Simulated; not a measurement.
## Two runs on Ta₂O₅

System: Ta₂O₅ (7 atoms in the cell).
Method of the first run: DFT, PBEsol, plane waves, PAW, Ueff = 1 eV on Ta d, no spin polarisation.

The structure derives from a Materials Project entry. Text and figures count atoms from 1; the logs count them from 0 in places.

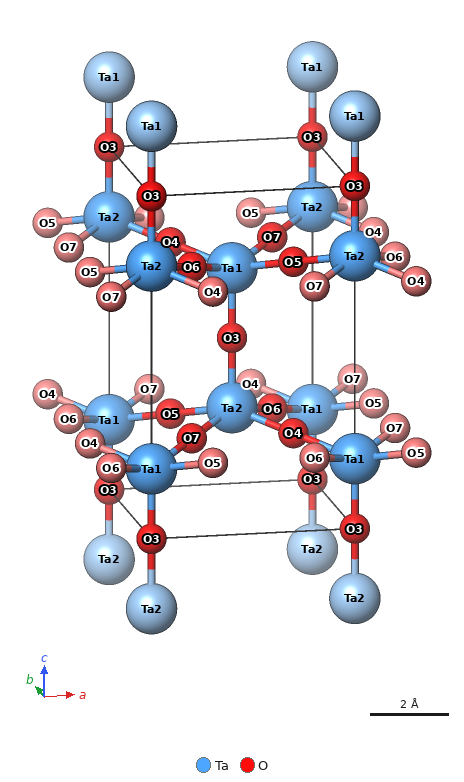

Fig. 1: The structure as given in the input (ball-and-stick view of the cell 2 times as large as that of the calculation, set on its symmetry axes, seen slightly off an axis; neighbours outside the cell are drawn fainter; atoms are numbered from 1 in the order of the input). Near neighbours in the crystal (not all of them lie inside the picture): Ta has 5 O at 1.85 to 1.93 Å; O has 2 Ta at 1.85 to 1.93 Å.

**Input file, the first run**
```yaml
crystal:
  lattice:
    - [-2.6709244962, 2.6709244962, 4.540618621]
    - [2.6709244962, -2.6709244962, 4.540618621]
    - [2.6709244962, 2.6709244962, -4.540618621]
  atoms:
    - { symbol: Ta, position: [0.2039432368, 0.2039432368, 0.0] }
    - { symbol: Ta, position: [0.7960567632, 0.7960567632, 0.0] }
    - { symbol: O, position: [0.0, 0.0, 0.0] }
    - { symbol: O, position: [0.5, 0.0, 0.0] }
    - { symbol: O, position: [0.0, 0.5, 0.0] }
    - { symbol: O, position: [0.0, 0.0, 0.5] }
    - { symbol: O, position: [0.5, 0.5, 0.5] }
basis:
  ecutwfc: 420
kpoints:
  mp_grid: { grid: [8, 8, 8] }
hamiltonian:
  xc: pbesol
  hubbard: { sites: [{ species: Ta, l: d, u_eff: 1.0 }], double_counting: fll }
scf:
  occupations: { method: gaussian, width: 0.02 }
  mixing: { algorithm: anderson, beta: 0.05 }
output:
  forces: true
  eigenvalues: true
  stress: true
```

Command:
```bash
dft run input.yaml --threads 1 --pin off --max-ram 2560MiB --backend cpu --events-out ev --progress --plain --runs-dir out
```

Hardware: 1 thread of Intel Xeon (Sapphire Rapids), 16 GiB of memory available, shared host.

**Output, shortened to warnings, some set-up lines, iterations and results (the first run)**
```
Basis set: ecut = 420 eV, 2503 PW (Γ), exchange–correlation on 80×80×80 points (8 copies of the dense FFT grid, shifted against one another)
Symmetry: 16 space group operations
k-points: 59 of 512
Initial density: superposition of atomic densities (chi_scale 0.1, normalization cell, long waves of neutral atoms under a Hubbard term (reshape's long-wave potential 0.00 eV rms, cloud 2.36 Å wide))
[...]
SCF iter   1: F=—  HF=-22422.747914 eV  |F-HF|=—  |Δ(HF+E_count)|=         —  Δρ=6.16e-2  dr2=5.24e0  ethr=3.10e-3  ⟨swp⟩=5.8  Hψ=8526  notcnv=0
SCF iter   2: F=—  HF=-22422.545634 eV  |F-HF|=—  |Δ(HF+E_count)|=   2.02e-1  Δρ=5.68e-2  dr2=4.47e0  ethr=3.10e-3  ⟨swp⟩=1.0  Hψ=2537  notcnv=0  κ⁻¹=1.0e0(r=1)
SCF iter   3: F=—  HF=-22421.632786 eV  |F-HF|=—  |Δ(HF+E_count)|=   9.13e-1  Δρ=3.31e-2  dr2=1.13e0  ethr=3.10e-3  ⟨swp⟩=2.4  Hψ=3425  notcnv=0  κ⁻¹=3.7e-6(r=2)
SCF iter   4: F=—  HF=-22421.381567 eV  |F-HF|=—  |Δ(HF+E_count)|=   2.51e-1  Δρ=1.05e-2  dr2=2.68e-1  ethr=2.02e-3  ⟨swp⟩=3.0  Hψ=3871  notcnv=0  defer=134  κ⁻¹=1.3e-6(r=3)
SCF iter   5: F=—  HF=-22421.320176 eV  |F-HF|=—  |Δ(HF+E_count)|=   6.14e-2  Δρ=6.61e-3  dr2=7.02e-2  ethr=4.78e-4  ⟨swp⟩=2.9  Hψ=3499  notcnv=0  defer=134  κ⁻¹=7.9e-7(r=4)
[... 8 lines ...]
SCF iter  14: F=—  HF=-22421.361339 eV  |F-HF|=—  |Δ(HF+E_count)|=   1.63e-5  Δρ=5.59e-5  dr2=3.54e-6  ethr=5.99e-9  ⟨swp⟩=2.0  Hψ=3075  notcnv=0  defer=132  κ⁻¹=9.4e-6(r=7)
SCF iter  15: F=—  HF=-22421.361339 eV  |F-HF|=—  |Δ(HF+E_count)|=   7.55e-8  Δρ=1.79e-5  dr2=2.28e-7  ethr=5.99e-9  ⟨swp⟩=2.0  Hψ=3049  notcnv=0  defer=132  κ⁻¹=2.9e-6(r=7)
SCF iter  16: F=—  HF=-22421.361339 eV  |F-HF|=—  |Δ(HF+E_count)|=   4.87e-8  Δρ=1.63e-5  dr2=1.96e-7  ethr=1.79e-10  ⟨swp⟩=10.6  Hψ=8052  notcnv=0  κ⁻¹=5.1e-7(r=7)
SCF iter  17: F=-22421.361340 eV  HF=-22421.361340 eV  |F-HF|=8.05e-9  |Δ(HF+E_count)|=   7.20e-7  Δρ=8.94e-6  dr2=8.13e-8  ethr=1.79e-10  ⟨swp⟩=4.2  Hψ=8855  notcnv=0
SCF 1 converged in 17 iterations: F = -22421.361340 eV  dr2 = 8.13e-8
SCF converged after 17 iterations
Stability not checked: this state was not tested for a lower state beside it, because the mixer in use, unlike msr1, does not test its closes by its own steps (another_mixer; see scf.mixing.algorithm and scf.lower_state_search)
Free energy (F): -22421.361340 eV
Harris-Foulkes:  -22421.361340 eV  (|F-HF|=8.05e-9)
Internal energy: -22421.361340 eV  (E = F + TS)
E sigma→0 (E₀):  -22421.361340 eV
Fermi energy:    5.365822 eV
--- Per-component energies (eV) ---
  E_band       = -726.393138
  E_kinetic    = 1596.083701
  E_local      = -5565.976640  (includes V_loc(G=0)·N_el)
  E_nonlocal   = 277.233431
  E_hartree    = 2121.297332
  E_xc         = -792.171807
  E_vxc        = -866.675184  (∫ρ·V_xc dr)
  E_hubbard    = 2.043090  (on-site DFT+U / exact-exchange correction)
  E_vhub       = 1.205468  (the Hubbard potential's part of the band-sum identity)
  E_paw        = -17308.539084  (= ΣΔE_a)
  E_vpaw       = -410.863941  (= ΣTr[D̂ρ^β])
  E_aug_tail   = 0.012679  (compensation charges beyond the density's cutoff)
  E_ewald      = -2751.947775
  E_core_change = 0.603732  (= ΣΔE_core)
  E_smearing   = -0.000000  (= −TS)
  E_closure    = 0.000000  (closes the sum)
  Σ components = -22421.361340   (vs F -22421.361340, Δ=0.00e0)
--- Forces (eV/Å), atoms counted from 1 ---
  atom   1  Ta    -0.00000000    -0.00000000     0.33139726
  atom   2  Ta     0.00000000     0.00000000    -0.33139726
  atom   3  O     -0.00000000    -0.00000000    -0.00000000
  atom   4  O      0.00000000    -0.00000000     0.00000000
  atom   5  O      0.00000000    -0.00000000    -0.00000000
  atom   6  O      0.00000000    -0.00000000    -0.00000000
  atom   7  O      0.00000000    -0.00000000     0.00000000
  max |Σ_I F_I| component: 5.55e-17 eV/Å
--- Stress (GPa, compression-positive) ---
       -2.412531       0.000000       0.000000
        0.000000      -2.412531      -0.000000
        0.000000      -0.000000       4.812288
  P = ⅓ Tr σ = -0.0043 GPa (-0.043 kbar)
Occupation matrices written to [file]
```

The input of the second run differs as follows (lines with − go, lines with + come):
```diff
-  hubbard: { sites: [{ species: Ta, l: d, u_eff: 1.0 }], double_counting: fll }
-  mixing: { algorithm: anderson, beta: 0.05 }
```

How does the second run compare with the first run?

The total energies belong to different models, so their difference says nothing on which is more stable or more accurate. The gap on the mesh goes from 1.89 to 1.79 eV. The pressure goes from 0.00 to −0.31 GPa. The largest force goes from 0.331 to 0.294 eV/Å. U penalises partly filled orbitals: filled states of the shell move down and empty ones up, so the larger U gives the wider gap. The SCF takes 8 iterations against 17. On the same kind of shared host the second run took about 0.46 times as long. The two runs start from different initial densities, which also moves the count.

**Output, shortened to warnings, some set-up lines, iterations and results (the second run)**
```
Basis set: ecut = 420 eV, 2503 PW (Γ), exchange–correlation on 80×80×80 points (8 copies of the dense FFT grid, shifted against one another)
Symmetry: 16 space group operations
k-points: 59 of 512
Initial density: superposition of atomic densities (neutral atoms: chi_scale 0, normalization atom), corrected by the library's trained network
[...]
SCF iter   1: F=—  HF=-22423.455650 eV  |F-HF|=—  |Δ(HF+E_count)|=         —  Δρ=1.47e-2  dr2=2.32e-1  ethr=1.77e-3  ⟨swp⟩=5.9  Hψ=8645  notcnv=0
SCF iter   2: F=—  HF=-22423.414122 eV  |F-HF|=—  |Δ(HF+E_count)|=   4.15e-2  Δρ=5.08e-3  dr2=2.54e-2  ethr=4.14e-4  ⟨swp⟩=2.0  Hψ=3806  notcnv=0  defer=134
SCF iter   3: F=—  HF=-22423.409908 eV  |F-HF|=—  |Δ(HF+E_count)|=   4.21e-3  Δρ=1.65e-3  dr2=2.52e-3  ethr=4.54e-5  ⟨swp⟩=2.0  Hψ=3105  notcnv=0  defer=75
SCF iter   4: F=—  HF=-22423.412744 eV  |F-HF|=—  |Δ(HF+E_count)|=   2.84e-3  Δρ=3.77e-4  dr2=3.33e-4  ethr=4.49e-6  ⟨swp⟩=2.4  Hψ=3100  notcnv=0  defer=75
SCF iter   5: F=—  HF=-22423.413247 eV  |F-HF|=—  |Δ(HF+E_count)|=   5.03e-4  Δρ=4.58e-4  dr2=2.59e-4  ethr=5.95e-7  ⟨swp⟩=2.0  Hψ=3346  notcnv=0  defer=75
SCF iter   6: F=—  HF=-22423.413319 eV  |F-HF|=—  |Δ(HF+E_count)|=   7.17e-5  Δρ=1.12e-4  dr2=2.11e-5  ethr=4.63e-7  ⟨swp⟩=2.0  Hψ=3339  notcnv=0  defer=75
SCF iter   7: F=—  HF=-22423.413300 eV  |F-HF|=—  |Δ(HF+E_count)|=   1.83e-5  Δρ=2.62e-5  dr2=1.12e-6  ethr=3.78e-8  ⟨swp⟩=2.0  Hψ=2688  notcnv=0  defer=75
SCF iter   8: F=-22423.413303 eV  HF=-22423.413303 eV  |F-HF|=1.33e-8  |Δ(HF+E_count)|=   2.04e-6  Δρ=6.84e-6  dr2=6.50e-8  ethr=1.79e-10  ⟨swp⟩=7.9  Hψ=9715  notcnv=0
SCF 1 converged in 8 iterations: F = -22423.413303 eV  dr2 = 6.50e-8
SCF converged after 8 iterations
Free energy (F): -22423.413303 eV
Harris-Foulkes:  -22423.413303 eV  (|F-HF|=1.33e-8)
Internal energy: -22423.413303 eV  (E = F + TS)
E sigma→0 (E₀):  -22423.413303 eV
Fermi energy:    5.253418 eV
--- Per-component energies (eV) ---
  E_band       = -727.239811
  E_kinetic    = 1595.893973
  E_local      = -5566.457271  (includes V_loc(G=0)·N_el)
  E_nonlocal   = 277.454570
  E_hartree    = 2121.644105
  E_xc         = -792.086766
  E_vxc        = -866.562027  (∫ρ·V_xc dr)
  E_paw        = -17308.530529  (= ΣΔE_a)
  E_vpaw       = -410.864460  (= ΣTr[D̂ρ^β])
  E_aug_tail   = 0.012659  (compensation charges beyond the density's cutoff)
  E_ewald      = -2751.947775
  E_core_change = 0.603732  (= ΣΔE_core)
  E_smearing   = -0.000000  (= −TS)
  E_closure    = 0.000000  (closes the sum)
  Σ components = -22423.413303   (vs F -22423.413303, Δ=0.00e0)
--- Forces (eV/Å), atoms counted from 1 ---
  atom   1  Ta    -0.00000000    -0.00000000     0.29352178
  atom   2  Ta     0.00000000    -0.00000000    -0.29352178
  atom   3  O     -0.00000000    -0.00000000    -0.00000000
  atom   4  O      0.00000000    -0.00000000     0.00000000
  atom   5  O      0.00000000     0.00000000    -0.00000000
  atom   6  O      0.00000000    -0.00000000    -0.00000000
  atom   7  O      0.00000000    -0.00000000     0.00000000
  max |Σ_I F_I| component: 5.55e-17 eV/Å
--- Stress (GPa, compression-positive) ---
       -2.718118       0.000000       0.000000
        0.000000      -2.718118      -0.000000
        0.000000       0.000000       4.519311
  P = ⅓ Tr σ = -0.3056 GPa (-3.056 kbar)
```

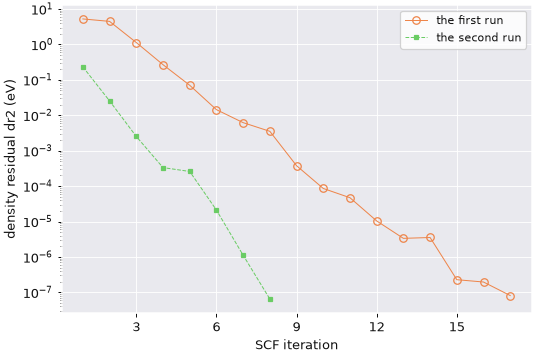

Fig. 2: Convergence of the two runs: density residual dr2 against the SCF iteration. The first run takes 17 iterations in all, and the second run takes 8.

**The two runs side by side**

| quantity | the first run | the second run |
| --- | --- | --- |
| outcome | converged | converged |
| free energy per atom (eV) | −3203.0516 | −3203.3448 |
| gap on the mesh (eV) | 1.89 | 1.79 |
| pressure (GPa) | 0.00 | −0.31 |
| largest force (eV/Å) | 0.331 | 0.294 |
| SCF iterations | 17 | 8 |
| irreducible k-points | 59 | 59 |
| plane waves at Γ | 2503 | 2503 |
| wall time (shared host) | 32 s | 15 s |

For both runs: Spin–orbit coupling is left out, which matters for Ta.
